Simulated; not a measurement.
SrMg$_{26}$O$_{27}$: geometry relaxation (part 1 of 4)

- system: SrMg$_{26}$O$_{27}$ (defect cell, 54 atoms in the cell)
- method: DFT PBE, scalar-relativistic, plane waves, PAW, no spin polarisation

The structure derives from a Materials Project entry. It belongs to a series of runs on one base structure; here: Sr_Mg, charge +0, atoms relaxed at the host's cell.

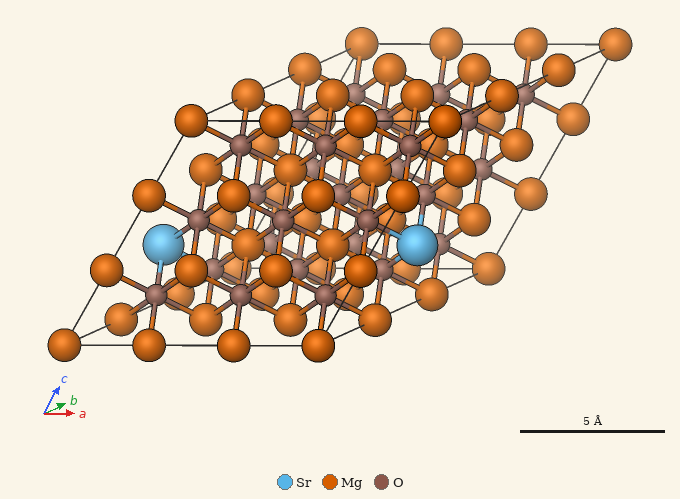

Fig. 1: The structure as given in the input (ball-and-stick view of the cell of the calculation, seen at an oblique angle). An atom can appear more than once, as a periodic image. Near neighbours in the periodic cell (some may lie outside the picture): Sr has 6 O at 2.13 Å; Mg has 6 O at 2.13 Å; O has 5 Mg at 2.13 Å and 1 Sr at 2.13 Å; O has 6 Mg at 2.13 Å.

### Summary

- outcome: converged
- electrons treated: 432
- free energy: −68959.5820 eV
- Fermi energy: 10.410 eV
- gap on the k-point mesh: 4.51 eV
- final volume: 519.48 Å³
- largest force (length of the vector) at the end: 0.004 eV/Å
- hardware: 8 threads of Arm Neoverse V2, 24 GiB of memory available, shared host
- wall time: 29 s (CPU time 3.7 min)
- peak memory: 2 GiB

### The input
```yaml
crystal:
  lattice:
    - [0.0, 6.3803844974, 6.3803844974]
    - [6.3803844974, 0.0, 6.3803844974]
    - [6.3803844974, 6.3803844974, 0.0]
  atoms:
    - { symbol: Sr, position: [0.0, 0.3333333333, 0.3333333333] }
    - { symbol: Mg, position: [0.0, 0.3333333333, 0.6666666667] }
    - { symbol: Mg, position: [0.0, 0.3333333333, 0.0] }
    - { symbol: Mg, position: [0.0, 0.6666666667, 0.3333333333] }
    - { symbol: Mg, position: [0.0, 0.6666666667, 0.6666666667] }
    - { symbol: Mg, position: [0.0, 0.6666666667, 0.0] }
    - { symbol: Mg, position: [0.0, 0.0, 0.3333333333] }
    - { symbol: Mg, position: [0.0, 0.0, 0.6666666667] }
    - { symbol: Mg, position: [0.0, 0.0, 0.0] }
    - { symbol: Mg, position: [0.3333333333, 0.3333333333, 0.3333333333] }
    - { symbol: Mg, position: [0.3333333333, 0.3333333333, 0.6666666667] }
    - { symbol: Mg, position: [0.3333333333, 0.3333333333, 0.0] }
    - { symbol: Mg, position: [0.3333333333, 0.6666666667, 0.3333333333] }
    - { symbol: Mg, position: [0.3333333333, 0.6666666667, 0.6666666667] }
    - { symbol: Mg, position: [0.3333333333, 0.6666666667, 0.0] }
    - { symbol: Mg, position: [0.3333333333, 0.0, 0.3333333333] }
    - { symbol: Mg, position: [0.3333333333, 0.0, 0.6666666667] }
    - { symbol: Mg, position: [0.3333333333, 0.0, 0.0] }
    - { symbol: Mg, position: [0.6666666667, 0.3333333333, 0.3333333333] }
    - { symbol: Mg, position: [0.6666666667, 0.3333333333, 0.6666666667] }
    - { symbol: Mg, position: [0.6666666667, 0.3333333333, 0.0] }
    - { symbol: Mg, position: [0.6666666667, 0.6666666667, 0.3333333333] }
    - { symbol: Mg, position: [0.6666666667, 0.6666666667, 0.6666666667] }
    - { symbol: Mg, position: [0.6666666667, 0.6666666667, 0.0] }
    - { symbol: Mg, position: [0.6666666667, 0.0, 0.3333333333] }
    - { symbol: Mg, position: [0.6666666667, 0.0, 0.6666666667] }
    - { symbol: Mg, position: [0.6666666667, 0.0, 0.0] }
    - { symbol: O, position: [0.1666666667, 0.1666666667, 0.1666666667] }
    - { symbol: O, position: [0.1666666667, 0.1666666667, 0.5] }
    - { symbol: O, position: [0.1666666667, 0.1666666667, 0.8333333333] }
    - { symbol: O, position: [0.1666666667, 0.5, 0.1666666667] }
    - { symbol: O, position: [0.1666666667, 0.5, 0.5] }
    - { symbol: O, position: [0.1666666667, 0.5, 0.8333333333] }
    - { symbol: O, position: [0.1666666667, 0.8333333333, 0.1666666667] }
    - { symbol: O, position: [0.1666666667, 0.8333333333, 0.5] }
    - { symbol: O, position: [0.1666666667, 0.8333333333, 0.8333333333] }
    - { symbol: O, position: [0.5, 0.1666666667, 0.1666666667] }
    - { symbol: O, position: [0.5, 0.1666666667, 0.5] }
    - { symbol: O, position: [0.5, 0.1666666667, 0.8333333333] }
    - { symbol: O, position: [0.5, 0.5, 0.1666666667] }
    - { symbol: O, position: [0.5, 0.5, 0.5] }
    - { symbol: O, position: [0.5, 0.5, 0.8333333333] }
    - { symbol: O, position: [0.5, 0.8333333333, 0.1666666667] }
    - { symbol: O, position: [0.5, 0.8333333333, 0.5] }
    - { symbol: O, position: [0.5, 0.8333333333, 0.8333333333] }
    - { symbol: O, position: [0.8333333333, 0.1666666667, 0.1666666667] }
    - { symbol: O, position: [0.8333333333, 0.1666666667, 0.5] }
    - { symbol: O, position: [0.8333333333, 0.1666666667, 0.8333333333] }
    - { symbol: O, position: [0.8333333333, 0.5, 0.1666666667] }
    - { symbol: O, position: [0.8333333333, 0.5, 0.5] }
    - { symbol: O, position: [0.8333333333, 0.5, 0.8333333333] }
    - { symbol: O, position: [0.8333333333, 0.8333333333, 0.1666666667] }
    - { symbol: O, position: [0.8333333333, 0.8333333333, 0.5] }
    - { symbol: O, position: [0.8333333333, 0.8333333333, 0.8333333333] }
  host:
    lattice:
      - [0.0, 2.1267948325, 2.1267948325]
      - [2.1267948325, 0.0, 2.1267948325]
      - [2.1267948325, 2.1267948325, 0.0]
    atoms:
      - { symbol: Mg, position: [0.0, 0.0, 0.0] }
      - { symbol: O, position: [0.5, 0.5, 0.5] }
basis:
  ecutwfc: 420
  xc_grid: 2
kpoints:
  mp_grid: { grid: [2, 2, 2], shift: [0.0, 0.0, 0.0] }
hamiltonian:
  xc: pbe
scf:
  occupations: { method: gaussian, width: 0.02 }
output:
  forces: true
  stress: false
  eigenvalues: true
  charged_corrections: { defect_position: [0.0, 0.33333333, 0.33333333] }
  write_density: true
  write_potential: true
  elf: true
  volumetric_format: npy
relax:
  adjacent_minimum: "off"
  f_tol: 0.03
  max_steps: 40
```

Run as:
```bash
dft run input.yaml --threads 8 --pin off --max-ram 16384MiB --backend cpu --events-out ev --progress --plain --runs-dir out
```

### What the program printed
```
Engine: dft, aarch64-unknown-linux-gnu
Pseudopotentials: kind: paw
Pseudopotential: Sr, paw, valence charge 10, recommended cutoff 420 eV (normal), Sr.paw
Pseudopotential: Mg, paw, valence charge 10, recommended cutoff 420 eV (normal), Mg.paw
Pseudopotential: O, paw, valence charge 6, recommended cutoff 420 eV (normal), O.paw
Functional definition: PBE
  parameter kappa = 0.804
  parameter beta = 0.06672455060314922
  exchange = pbe_x(kappa = kappa, mu = beta*pi^2/3)
  correlation = pbe_c(beta = beta)
Crystal: 54 atoms, lattice volume = 519.482 Å³
Basis set: ecut = 420 eV, 10081 PW (Γ), exchange–correlation on 128×128×128 points (8 copies of the dense FFT grid, shifted against one another)
Bands: 270, of which v1, the nominal top of the filled ones, is band 216 counted from 1 (215 counted from 0)
Symmetry: 48 space group operations
Space group: Fm-3m (ITA 225), of the structure as read, at distance tolerance 8.0e-5 Å
k-points: 3 of 8
Non-local potential: Sr, projectors of the file, l = 0: 3, l = 1: 2, l = 2: 2
Non-local potential: Mg, projectors of the file, l = 0: 3, l = 1: 2, l = 2: 1
Non-local potential: O, projectors of the file, l = 0: 2, l = 1: 2, l = 2: 1
PAW form: soft (Blöchl's): semilocal exchange-correlation on the pseudo side does not see the compensation charge
PAW one-centre angular grid: Sr, 110 points (default); XC on 64 Gauss nodes
PAW one-centre angular grid: Mg, 110 points (default); XC on 64 Gauss nodes
PAW one-centre angular grid: O, 110 points (default); XC on 64 Gauss nodes
Initial density: superposition of atomic densities (neutral atoms: chi_scale 0, normalization atom), corrected by the library's trained network
Initial wavefunctions: pseudopotential atomic-orbital guess
Functional: x = pbe(κ = 0.804, μ = 0.2195149727645171), c = pbe(β = 0.06672455060314922)
SCF iter   1: F=—  HF=-68957.482024 eV  |F-HF|=—  |Δ(HF+E_count)|=         —  Δρ=1.74e-3  dr2=2.56e-2  ethr=1.77e-3  ⟨swp⟩=5.7  Hψ=3362  notcnv=0  defer=50
preconditioner: auto → Resta (q_TF=auto, 2.646 Å⁻¹)  ε∞=3.4  [insulator: Δε(μ)=4.158 eV  Ē_g=15.673 eV  σ=0.020 eV  W_gap=1.00  n_scr=168 (ndim 8)  ℏωp=24.3 eV  f_vac=0.000  D(μ)=0.00/eV (n_scr^D=0)  ε∞_Penn≈3.4]
SCF iter   2: F=—  HF=-68957.477784 eV  |F-HF|=—  |Δ(HF+E_count)|=   4.24e-3  Δρ=8.04e-4  dr2=6.25e-3  ethr=5.94e-6  ⟨swp⟩=2.7  Hψ=1327  notcnv=0  defer=137
SCF iter   3: F=—  HF=-68957.476307 eV  |F-HF|=—  |Δ(HF+E_count)|=   1.48e-3  Δρ=4.69e-4  dr2=1.32e-3  ethr=1.45e-6  ⟨swp⟩=2.0  Hψ=1034  notcnv=0  defer=137
SCF iter   4: F=—  HF=-68957.475996 eV  |F-HF|=—  |Δ(HF+E_count)|=   3.11e-4  Δρ=1.22e-4  dr2=9.18e-5  ethr=3.06e-7  ⟨swp⟩=2.3  Hψ=1005  notcnv=0  defer=137
iter 5 did not close the SCF: its close was put off for the readings that it lacked (scf_convergence_deferred on its scf_iter line)
SCF iter   5: F=-68957.475978 eV  HF=-68957.475987 eV  |F-HF|=9.21e-6  |Δ(HF+E_count)|=   8.77e-6  Δρ=5.87e-5  dr2=1.47e-5  ethr=2.13e-8  ⟨swp⟩=2.0  Hψ=1009  notcnv=0  defer=137
SCF iter   6: F=-68957.475983 eV  HF=-68957.475985 eV  |F-HF|=2.19e-6  |Δ(HF+E_count)|=   1.82e-6  Δρ=2.42e-5  dr2=3.01e-6  ethr=3.41e-9  ⟨swp⟩=15.7  Hψ=7688  notcnv=0
SCF 1 converged in 6 iterations: F = -68957.475983 eV  dr2 = 3.01e-6
  greatest PAW one-centre occupation: 1.000 electrons in one spin orbital (limit 2), on the Mg atom at site 22 (counted from 0), in its partial waves of l = 0
relax step   1: F+E_penalty+E_count = -68957.47598328 eV  Δ(F+E_penalty+E_count) = +0.000e0 eV  max|allowed force component| = 4.116e0 eV/Å  Δτ_max = 0.0000 Å  (6 SCF iters, dr2 threshold 2.25e-5 eV, accepted)
Initial density: handed on by an earlier stage of this run
Initial wavefunctions: those handed on with the density
iter 1 solved again at ethr=7.08e-5 eV; its pass at ethr=3.10e-3 eV (dr2=3.06e-1 eV) is discarded
SCF iter   1: F=—  HF=-68959.495596 eV  |F-HF|=—  |Δ(HF+E_count)|=         —  Δρ=9.30e-3  dr2=2.91e-1  ethr=7.08e-5  ⟨swp⟩=2.0  Hψ=2791  notcnv=0  defer=133
preconditioner: auto → Resta (q_TF=auto, 2.646 Å⁻¹)  ε∞=3.4  [insulator: Δε(μ)=4.457 eV  Ē_g=15.700 eV  σ=0.020 eV  W_gap=1.00  n_scr=168 (ndim 8)  ℏωp=24.3 eV  f_vac=0.000  D(μ)=0.00/eV (n_scr^D=0)  ε∞_Penn≈3.4]
SCF iter   2: F=—  HF=-68959.459473 eV  |F-HF|=—  |Δ(HF+E_count)|=   3.61e-2  Δρ=4.76e-3  dr2=8.09e-2  ethr=6.74e-5  ⟨swp⟩=3.3  Hψ=1356  notcnv=0  defer=135
SCF iter   3: F=—  HF=-68959.450385 eV  |F-HF|=—  |Δ(HF+E_count)|=   9.09e-3  Δρ=1.37e-3  dr2=6.92e-3  ethr=1.87e-5  ⟨swp⟩=3.0  Hψ=1192  notcnv=0  defer=138
SCF iter   4: F=—  HF=-68959.448934 eV  |F-HF|=—  |Δ(HF+E_count)|=   1.45e-3  Δρ=3.16e-4  dr2=3.22e-4  ethr=1.60e-6  ⟨swp⟩=2.0  Hψ=1059  notcnv=0  defer=138
SCF iter   5: F=—  HF=-68959.448991 eV  |F-HF|=—  |Δ(HF+E_count)|=   5.72e-5  Δρ=1.16e-4  dr2=5.23e-5  ethr=2.31e-8  ⟨swp⟩=16.0  Hψ=7857  notcnv=0
SCF iter   6: F=-68959.448981 eV  HF=-68959.448982 eV  |F-HF|=7.21e-7  |Δ(HF+E_count)|=   9.14e-6  Δρ=2.99e-5  dr2=4.27e-6  ethr=1.21e-8  ⟨swp⟩=12.0  Hψ=7102  notcnv=0
SCF 2 converged in 6 iterations: F = -68959.448981 eV  dr2 = 4.27e-6
  greatest PAW one-centre occupation: 1.000 electrons in one spin orbital (limit 2), on the Mg atom at site 16 (counted from 0), in its partial waves of l = 0
relax step   2: F+E_penalty+E_count = -68959.44898127 eV  Δ(F+E_penalty+E_count) = -1.973e0 eV  max|allowed force component| = 7.472e-1 eV/Å  Δτ_max = 0.1645 Å  (6 SCF iters, dr2 threshold 1.00e-4 eV, accepted)
SCF iter   1: F=—  HF=-68959.551563 eV  |F-HF|=—  |Δ(HF+E_count)|=         —  Δρ=2.05e-3  dr2=1.74e-2  ethr=1.25e-5  ⟨swp⟩=4.0  Hψ=1400  notcnv=0  defer=139
preconditioner: auto → Resta (q_TF=auto, 2.646 Å⁻¹)  ε∞=3.4  [insulator: Δε(μ)=4.503 eV  Ē_g=15.708 eV  σ=0.020 eV  W_gap=1.00  n_scr=168 (ndim 8)  ℏωp=24.3 eV  f_vac=0.000  D(μ)=0.00/eV (n_scr^D=0)  ε∞_Penn≈3.4]
SCF iter   2: F=—  HF=-68959.547300 eV  |F-HF|=—  |Δ(HF+E_count)|=   4.26e-3  Δρ=1.07e-3  dr2=4.88e-3  ethr=4.03e-6  ⟨swp⟩=1.0  Hψ=933  notcnv=0  defer=139
SCF iter   3: F=—  HF=-68959.546250 eV  |F-HF|=—  |Δ(HF+E_count)|=   1.05e-3  Δρ=1.05e-4  dr2=6.14e-5  ethr=1.13e-6  ⟨swp⟩=2.0  Hψ=1255  notcnv=0  defer=139
iter 4 did not close the SCF: its close was put off for the readings that it lacked (scf_convergence_deferred on its scf_iter line)
SCF iter   4: F=-68959.546240 eV  HF=-68959.546245 eV  |F-HF|=5.12e-6  |Δ(HF+E_count)|=   5.86e-6  Δρ=3.33e-5  dr2=8.18e-6  ethr=1.42e-8  ⟨swp⟩=2.0  Hψ=1061  notcnv=0  defer=139
iter 5 did not close the SCF: its close was put off for the readings that it lacked (scf_convergence_deferred on its scf_iter line)
SCF iter   5: F=-68959.546242 eV  HF=-68959.546242 eV  |F-HF|=2.62e-7  |Δ(HF+E_count)|=   2.13e-6  Δρ=8.39e-6  dr2=5.07e-7  ethr=1.89e-9  ⟨swp⟩=2.0  Hψ=1061  notcnv=0  defer=139
SCF iter   6: F=-68959.546242 eV  HF=-68959.546242 eV  |F-HF|=1.23e-8  |Δ(HF+E_count)|=   8.74e-8  Δρ=2.31e-6  dr2=2.67e-8  ethr=1.17e-10  ⟨swp⟩=12.7  Hψ=6031  notcnv=0
SCF 3 converged in 6 iterations: F = -68959.546242 eV  dr2 = 2.67e-8
  greatest PAW one-centre occupation: 1.000 electrons in one spin orbital (limit 2), on the Mg atom at site 25 (counted from 0), in its partial waves of l = 0
relax step   3: F+E_penalty+E_count = -68959.54624239 eV  Δ(F+E_penalty+E_count) = -9.726e-2 eV  max|allowed force component| = 3.588e-1 eV/Å  Δτ_max = 0.0190 Å  (6 SCF iters, dr2 threshold 3.49e-5 eV, accepted)
SCF iter   1: F=—  HF=-68959.587552 eV  |F-HF|=—  |Δ(HF+E_count)|=         —  Δρ=2.15e-3  dr2=2.38e-2  ethr=6.26e-5  ⟨swp⟩=3.0  Hψ=1312  notcnv=0  defer=141
preconditioner: auto → Resta (q_TF=auto, 2.646 Å⁻¹)  ε∞=3.4  [insulator: Δε(μ)=4.519 eV  Ē_g=15.711 eV  σ=0.020 eV  W_gap=1.00  n_scr=168 (ndim 8)  ℏωp=24.3 eV  f_vac=0.000  D(μ)=0.00/eV (n_scr^D=0)  ε∞_Penn≈3.4]
SCF iter   2: F=—  HF=-68959.582881 eV  |F-HF|=—  |Δ(HF+E_count)|=   4.67e-3  Δρ=1.13e-3  dr2=6.91e-3  ethr=5.51e-6  ⟨swp⟩=1.0  Hψ=933  notcnv=0  defer=141
SCF iter   3: F=—  HF=-68959.580342 eV  |F-HF|=—  |Δ(HF+E_count)|=   2.54e-3  Δρ=1.24e-4  dr2=9.47e-5  ethr=1.60e-6  ⟨swp⟩=2.0  Hψ=1230  notcnv=0  defer=141
SCF iter   4: F=—  HF=-68959.580326 eV  |F-HF|=—  |Δ(HF+E_count)|=   1.60e-5  Δρ=4.06e-5  dr2=1.42e-5  ethr=2.19e-8  ⟨swp⟩=2.3  Hψ=1248  notcnv=0  defer=141
iter 5 did not close the SCF: its close was put off for the readings that it lacked (scf_convergence_deferred on its scf_iter line)
SCF iter   5: F=-68959.580321 eV  HF=-68959.580321 eV  |F-HF|=5.62e-7  |Δ(HF+E_count)|=   4.35e-6  Δρ=1.03e-5  dr2=9.37e-7  ethr=3.29e-9  ⟨swp⟩=2.0  Hψ=1039  notcnv=0  defer=141
SCF iter   6: F=-68959.580321 eV  HF=-68959.580321 eV  |F-HF|=1.99e-8  |Δ(HF+E_count)|=   1.97e-7  Δρ=3.25e-6  dr2=4.86e-8  ethr=2.17e-10  ⟨swp⟩=13.3  Hψ=6468  notcnv=0
SCF 4 converged in 6 iterations: F = -68959.580321 eV  dr2 = 4.86e-8
relax step   4: F+E_penalty+E_count = -68959.58032111 eV  Δ(F+E_penalty+E_count) = -3.408e-2 eV  max|allowed force component| = 4.734e-2 eV/Å  Δτ_max = 0.0202 Å  (6 SCF iters, dr2 threshold 8.05e-6 eV, accepted)
SCF iter   1: F=—  HF=-68959.583092 eV  |F-HF|=—  |Δ(HF+E_count)|=         —  Δρ=2.56e-4  dr2=3.86e-4  ethr=2.54e-6  ⟨swp⟩=2.0  Hψ=1293  notcnv=0  defer=141
preconditioner: auto → Resta (q_TF=auto, 2.646 Å⁻¹)  ε∞=3.4  [insulator: Δε(μ)=4.508 eV  Ē_g=15.705 eV  σ=0.020 eV  W_gap=1.00  n_scr=168 (ndim 8)  ℏωp=24.3 eV  f_vac=0.000  D(μ)=0.00/eV (n_scr^D=0)  ε∞_Penn≈3.4]
SCF iter   2: F=—  HF=-68959.583059 eV  |F-HF|=—  |Δ(HF+E_count)|=   3.26e-5  Δρ=1.40e-4  dr2=1.28e-4  ethr=8.93e-8  ⟨swp⟩=1.0  Hψ=933  notcnv=0  defer=141
SCF iter   3: F=—  HF=-68959.583040 eV  |F-HF|=—  |Δ(HF+E_count)|=   1.91e-5  Δρ=1.42e-5  dr2=1.87e-6  ethr=2.96e-8  ⟨swp⟩=2.0  Hψ=912  notcnv=0  defer=141
SCF iter   4: F=—  HF=-68959.582045 eV  |F-HF|=—  |Δ(HF+E_count)|=   9.96e-4  Δρ=6.52e-6  dr2=1.65e-7  ethr=4.33e-10  ⟨swp⟩=2.3  Hψ=1242  notcnv=0  defer=141
iter 5 did not close the SCF: its close was put off for the readings that it lacked (scf_convergence_deferred on its scf_iter line)
SCF iter   5: F=-68959.582045 eV  HF=-68959.582045 eV  |F-HF|=2.84e-9  |Δ(HF+E_count)|=   3.64e-8  Δρ=1.81e-6  dr2=1.36e-8  ethr=3.82e-11  ⟨swp⟩=2.0  Hψ=959  notcnv=0  defer=141
SCF iter   6: F=-68959.582045 eV  HF=-68959.582045 eV  |F-HF|=5.68e-10  |Δ(HF+E_count)|=  6.26e-10  Δρ=5.17e-7  dr2=8.78e-10  ethr=3.16e-12  ⟨swp⟩=11.0  Hψ=5035  notcnv=0
SCF 5 converged in 6 iterations: F = -68959.582045 eV  dr2 = 8.78e-10
relax step   5: F+E_penalty+E_count = -68959.58204459 eV  Δ(F+E_penalty+E_count) = -1.723e-3 eV  max|allowed force component| = 2.766e-3 eV/Å  Δτ_max = 0.0045 Å  (6 SCF iters, accepted)
```

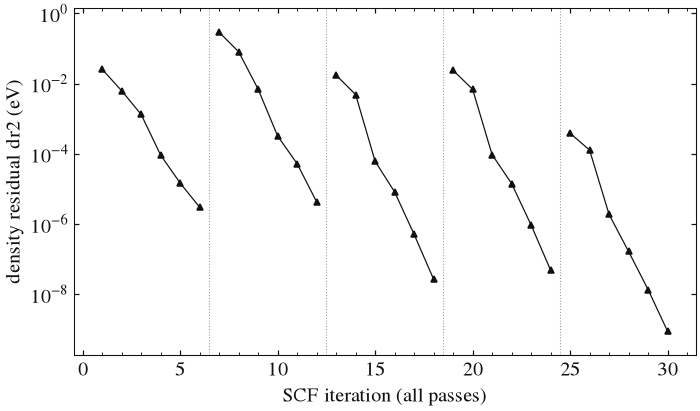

Fig. 2: Convergence of the self-consistent field: density residual dr2 against the SCF iteration. The dotted lines part the SCF passes of the relaxation: geometry steps, rejected trials and re-solves on a re-selected basis. The 5 passes take 6 iterations each, 30 in all.

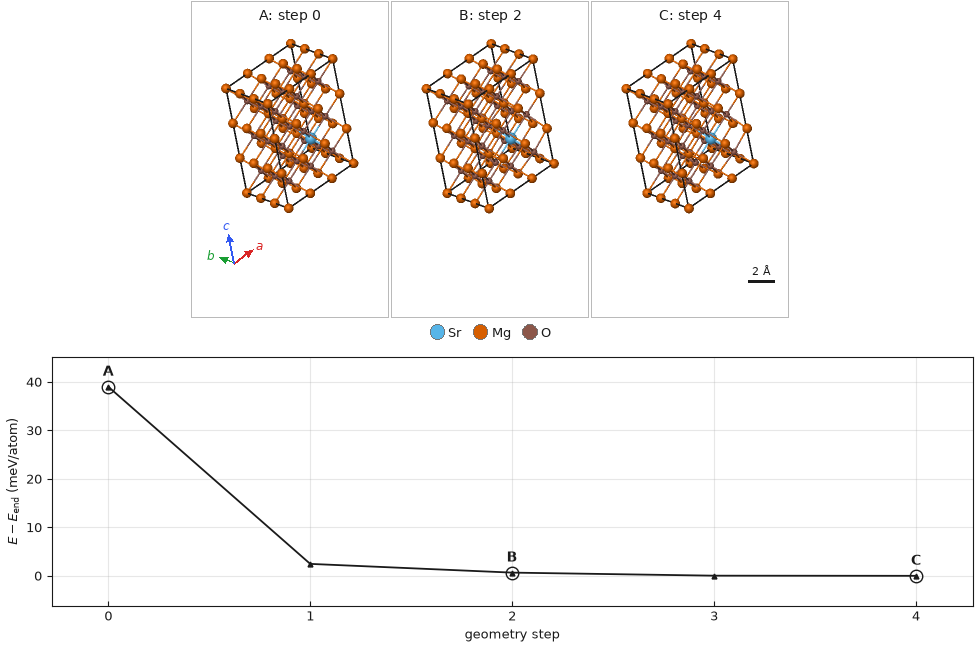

Fig. 3: Frames of the relaxation (ball-and-stick view of the cell of the calculation (origin shifted), seen slightly off an axis) above the curves, on which the letters mark them (the first geometry is step 0 here and step 1 in the log).

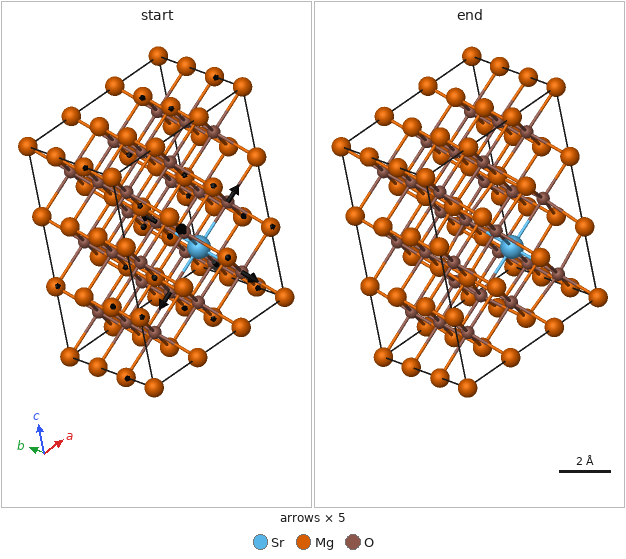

Fig. 4: Before (left) and after (right) the relaxation, at one scale (ball-and-stick view of the cell of the calculation (origin shifted), seen slightly off an axis). The black arrows give the displacements, magnified 5 times. The largest moves, 0.17 Å, are those of O28, O29, O31, O47, O49 and O50. By element the largest moves are O 0.17 Å, Mg 0.04 Å. Sr stays in place. The lattice vectors keep their values. Distances before and after: Sr1–O28 2.127 → 2.297 Å, Mg15–O31 2.127 → 1.981 Å, Mg10–O29 2.127 → 2.163 Å, Mg10–O38 2.127 → 2.095 Å. Among the angles that change: O29–Mg8–O47 90.0° → 97.3°, Mg3–O28–Mg16 180.0° → 172.7°, O29–Mg8–O36 90.0° → 85.5°. The energy falls by 39.0 meV per atom in 4 geometry steps. Largest force component: 4.1 eV/Å at the start, 0.0028 eV/Å at the end. (Atoms are counted from 1 in the order of the input.)

```
SCF converged after 6 iterations
Free energy (F): -68959.582045 eV
Harris-Foulkes:  -68959.582045 eV  (|F-HF|=5.68e-10)
Internal energy: -68959.582045 eV  (E = F + TS)
E sigma→0 (E₀):  -68959.582045 eV
Fermi energy:    10.410454 eV
--- Per-component energies (eV) ---
  E_band       = -7671.262531
  E_kinetic    = 7078.227690
  E_local      = -42866.655941  (includes V_loc(G=0)·N_el)
  E_nonlocal   = 3965.376165
  E_hartree    = 14813.714690
  E_xc         = -2987.374790
  E_vxc        = -3767.970710  (∫ρ·V_xc dr)
  E_paw        = -14556.588028  (= ΣΔE_a)
  E_vpaw       = -1707.734551  (= ΣTr[D̂ρ^β])
  E_aug_tail   = 0.067090  (compensation charges beyond the density's cutoff)
  E_ewald      = -34406.348921
  E_smearing   = -0.000000  (= −TS)
  E_closure    = 0.000000  (closes the sum)
  Σ components = -68959.582045   (vs F -68959.582045, Δ=0.00e0)
```
